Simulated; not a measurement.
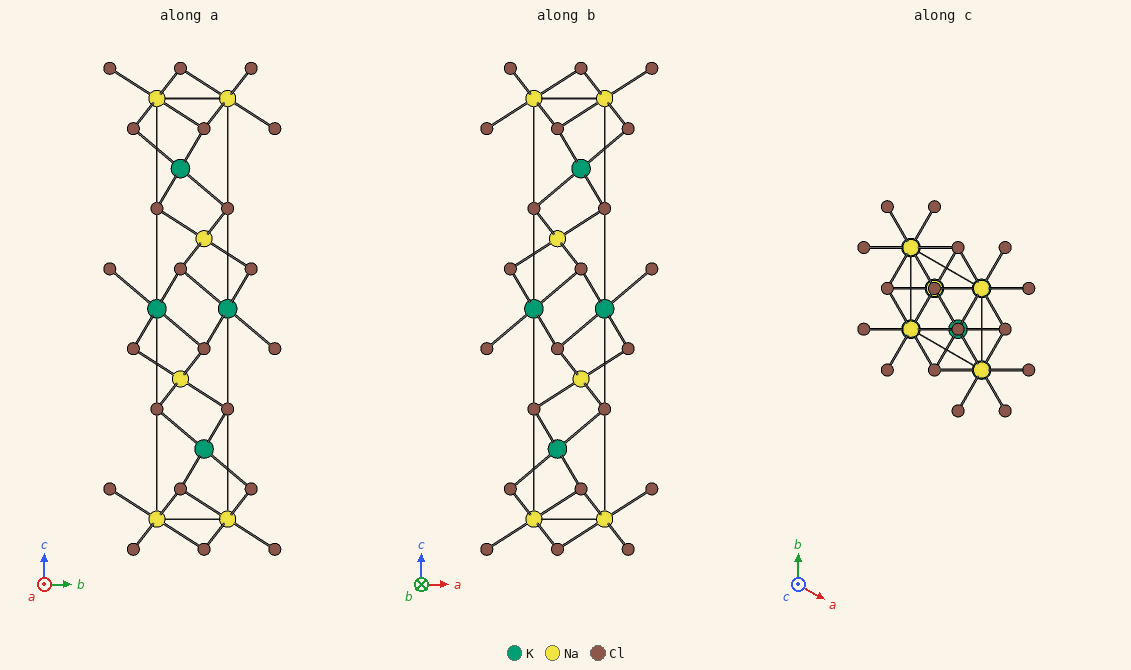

Ball-and-stick drawing of the structure, looking along the a axis, along the b axis and along the c axis. Atoms at the boundary of the conventional unit cell (the box) are drawn once for each face, edge or corner they touch. Some atoms of the next cells are drawn as well.

The composition is KNaCl$_{2}$.

### Structure type?

Α-NaFeO₂ type.

### What is Na bonded to?

Six Cl in an octahedral arrangement.

### What kind of network do the bonds form?

The bonds build a three-dimensional framework.

Provenance: a structure listed in the Materials Project. The cell was then strained or its atoms displaced on purpose. It was run through an electronic-structure code as a DFT input.

Run time: the LDA single point behind this (4 atoms in its input) needed 8.6 s of wall time on one thread (processor not recorded). The program was a development build.
